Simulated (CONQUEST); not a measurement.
## Energy of YTe along an even scaling of the cell

System: YTe (Fm-3m, 4 atoms in the cell).
Method: Kohn-Sham DFT of a periodic cell, PBE, PseudoDojo NC PBE, no spin polarisation (CONQUEST 1.3).

The 7 runs differ only in the geometry, by an even scaling of the cell at fixed fractional positions. The structure derives from an entry of the Crystallography Open Database.

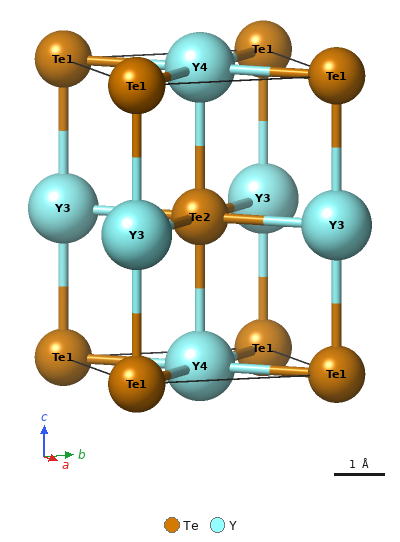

Figure 1. The structure of run 4 (ball-and-stick view of the cell of the calculation, seen slightly off an axis; atoms are numbered from 1 in the order of the input).

### Input of run 4
```
IO.Title YTe
IO.Coordinates coords.dat
IO.FractionalAtomicCoords T
IO.Iprint 2
IO.Iprint_init 1
General.NumberOfSpecies 2
General.PseudopotentialType hamann
AtomMove.TypeOfRun static
AtomMove.FullStress T
Grid.PointsAlongX 48
Grid.PointsAlongY 48
Grid.PointsAlongZ 60
DM.SolutionMethod diagon
Diag.MPMesh T
Diag.GammaCentred T
Diag.MPMeshX 6
Diag.MPMeshY 6
Diag.MPMeshZ 5
Diag.kT 0.00183747
minE.SCTolerance 1e-6
SC.MaxIters 100
IO.AtomChargeOutput T
%block ChemicalSpeciesLabel
1 127.600 Te
2 88.910 Y
%endblock
```

Command:
```bash
Conquest
```

Lattice vectors (Å) and fractional positions of run 4:
```
   4.299209    0.000000    0.000000
   0.000000    4.299209    0.000000
   0.000000    0.000000    6.080000
Te  0.000000  0.000000  0.000000
Te  0.500000  0.500000  0.500000
Y   0.000000  0.000000  0.500000
Y   0.500000  0.500000  0.000000
```

Run 2 has the same physical settings and fractional positions; its lattice vectors (Å) are:
```
   4.241105    0.000000    0.000000
   0.000000    4.241105    0.000000
   0.000000    0.000000    5.997828
```

### Results, with one run withheld

```csv
run,volume per atom (Å³),"free energy per atom, from the lowest run given (meV)",pressure (GPa)
1,26.409,72.71,8.36
2,26.971,?,?
3,27.533,26.24,4.68
4,28.094,12.55,3.22
5,28.656,3.91,1.75
6,29.218,0.00,0.43
7,29.780,0.13,−0.50
```

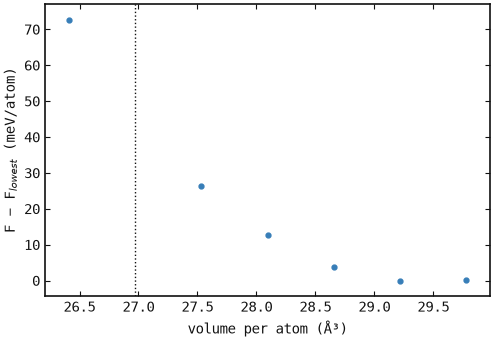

Figure 2. Free energy per atom of the runs given; the dotted line marks run 2.

What should run 2 give?

A cubic polynomial in V^(−2/3) (the Birch–Murnaghan form), fitted to the 6 runs given, misses them by at most 0.06 meV per atom. With x = V^(−2/3) − 0.10782 Å⁻², it reads F = 9.6931 + 6764.4 x + 1.1619e+06 x² + 9.8886e+06 x³ (meV per atom). At run 2 it gives 46.07 meV per atom, and the run itself gives 46.03. The slope of the fit gives a pressure −dF/dV of 6.58 GPa there, and the run prints 6.69 GPa. The two needn't agree exactly: the fit is approximate, and the printed stress carries an error of its own. The fit has its minimum at 29.479 Å³ per atom, where V d²F/dV² gives 56.9 GPa: the bulk modulus at this level, since symmetry fixes the shape and the positions.

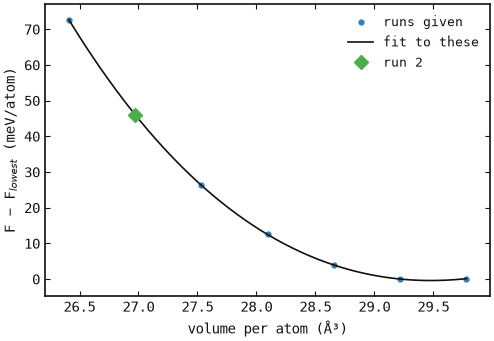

Figure 3. The fit and the withheld run.

### Some lines of the output (run 2)
```
[...]
          DFT Total Energy                 :      -291.457968323830073 Ha
          Free Energy (E-TS)               :      -291.461269607117060 Ha
          DFT Total Energy                 :      -291.460305014068126 Ha
          Free Energy (E-TS)               :      -291.461115805665429 Ha
          DFT Total Energy                 :      -291.460444106027694 Ha
          Free Energy (E-TS)               :      -291.461130050584188 Ha
          DFT Total Energy                 :      -291.460450472244816 Ha
          Free Energy (E-TS)               :      -291.461131123418738 Ha
          DFT Total Energy                 :      -291.460451554759800 Ha
          Free Energy (E-TS)               :      -291.461131151180496 Ha
          DFT Total Energy                 :      -291.460451514501301 Ha
      | Free Energy as E-TS      =      -291.461131151180496 Ha
      |* DFT total energy        =      -291.460451514501301 Ha
    force: Average pressure:      6.68740813 GPa
```

Notes: With a small basis of atomic orbitals these values can differ much from converged plane-wave results.

Timing: 7 timed runs behind this (PBE equation of state) took 53 to 64 s of wall time each (median 60 s), on one thread of AMD EPYC 9R45 (Zen 5). The hosts were shared, so the times are rough.
